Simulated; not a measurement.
System: As.

Space group Cmce; the calculation finds a residual pressure of about 3 GPa at this fixed cell. No gap opens at this level; semilocal functionals can close small gaps.

```xyz
8
Lattice="3.6500 0.0000 0.0000 0.0000 11.0000 0.0000 0.0000 0.0000 4.4700" Properties=species:S:1:pos:R:3 pbc="T T T"
As    1.8250    4.2900    0.2682
As    0.0000    9.7900    0.2682
As    0.0000    4.2900    1.9668
As    1.8250    9.7900    1.9668
As    0.0000    1.2100    4.2018
As    1.8250    6.7100    4.2018
As    1.8250    1.2100    2.5032
As    0.0000    6.7100    2.5032
```

Theory: DFT PBE, scalar-relativistic, plane waves, PAW.

Question: Which states lie at the band edges, or at the Fermi level if it is a metal?

Answer: The calculation finds no gap at the Fermi level. The states at the Fermi level: As 4p (85 %) and As 4s (15 %) by Löwdin projection on a minimal orbital set.

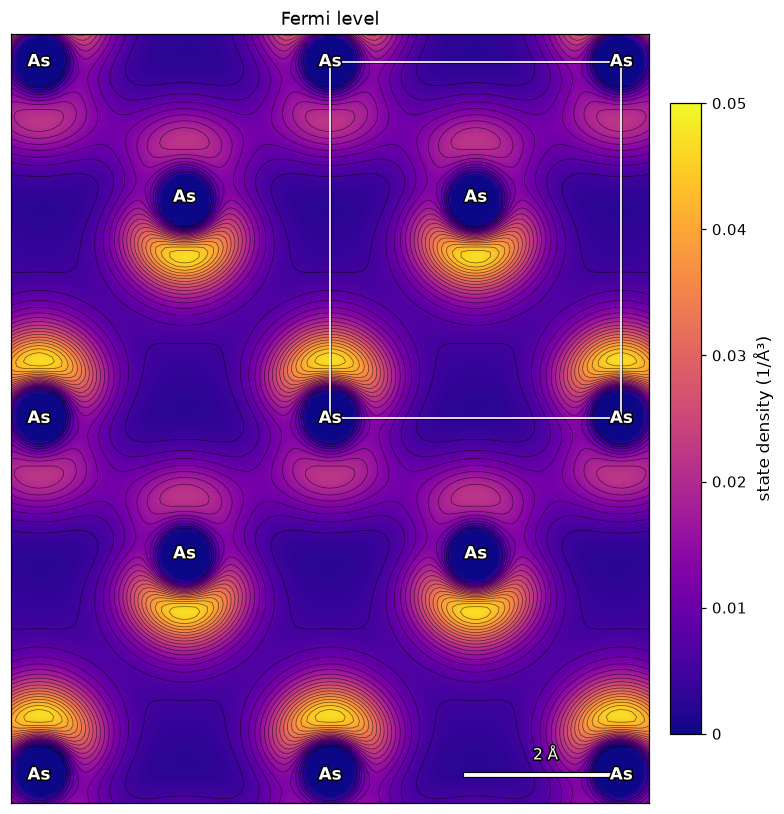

Computed densities of these states (window −0.25 to +0.25 eV about the Fermi level) on the (010) plane of the conventional cell.

Core electrons are frozen (PAW), so the fields are smoothed inside the atomic spheres.

Run times: of two timed runs behind this (inputs of 4 atoms), the shorter needed 39 s of wall time and the longer 97 s, on one thread of Arm Neoverse V1. Launch command: `dft run input.yaml --threads 1 --pin off --max-ram 2560MiB --backend cpu --events-out ev --progress --plain --runs-dir out`. The hosts were shared, and the program was a development build.
